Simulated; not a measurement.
IrRh2

The calculation's input:

```
crystal:
  lattice:
    - [0.0, 0.0, -4.4076372599]
    - [-4.0988370573, -2.3664646784, 0.0]
    - [0.0, 4.7329293568, 0.0]
  atoms:
    - { symbol: Rh, position: [0.25, 0.3333333333, 0.3333333333] }
    - { symbol: Rh, position: [0.25, 0.6666666667, 1.0] }
    - { symbol: Ir, position: [0.25, 1.0, 0.6666666667] }
    - { symbol: Ir, position: [0.75, 0.6666666667, 0.6666666667] }
    - { symbol: Rh, position: [0.75, 1.0, 0.3333333333] }
    - { symbol: Rh, position: [0.75, 0.3333333333, 1.0] }
basis:
  ecutwfc: 420
kpoints:
  mp_grid: { grid: [8, 9, 9] }
hamiltonian:
  xc: pbe
scf:
  occupations: { method: gaussian, width: 0.1 }
output:
  forces: true
  stress: true
  eigenvalues: true
  write_density: true
  write_potential: true
  elf: true
  volumetric_format: npy
relax:
  adjacent_minimum: "off"
  f_tol: 0.015
  max_steps: 60
  cell: { stress_tol: 0.15 }
```

Launched as:

```sh
dft run input.yaml --threads 1 --pin off --max-ram 2560MiB --backend cpu --events-out ev --progress --plain --runs-dir out
```

Below, planes, directions and counts refer to the conventional cell (a = 8.18 Å, b = 4.73 Å, c = 4.41 Å, α = 90.00°, β = 90.00°, γ = 90.00°).

The fields are those of the relaxed geometry.

Space group Cmcm; a cell that goes back to a database of computed crystals (as listed there, or changed since), not necessarily the ambient phase; computed without spin polarisation.

Computed with DFT PBE, scalar-relativistic, plane waves, PAW.

### What can the converged valence pseudo-density and electron localisation function tell about the bonding?

Ir–Rh (2.71 Å): ρ at the midpoint is about 0.41 e/Å³; the ELF is about 0.30 at the midpoint.
Rh–Rh (2.71 Å): the density is about 0.35 e/Å³ at the midpoint; the ELF is about 0.25 at the midpoint; no shared electron pair shows on this line.

### Does the calculation make it a metal, or give it a gap?

It is metallic or semimetallic at this level of theory: no gap opens.

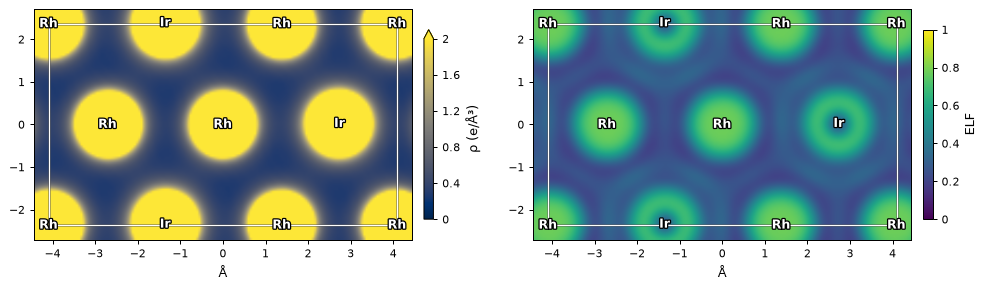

Computed valence pseudo-density and electron localisation function on the (001) plane of the conventional cell, in this order. 

Core electrons are frozen (PAW), and the valence fields are smoothed inside the atomic spheres.

Time and hardware: the PBE cell relaxation behind this (6 atoms in its input) took 2.5 min of wall time on one thread of Intel Xeon Platinum 8488C (Sapphire Rapids), with a peak memory of 0.77 GiB. The host was shared, so the time is rough. The program was a development build.
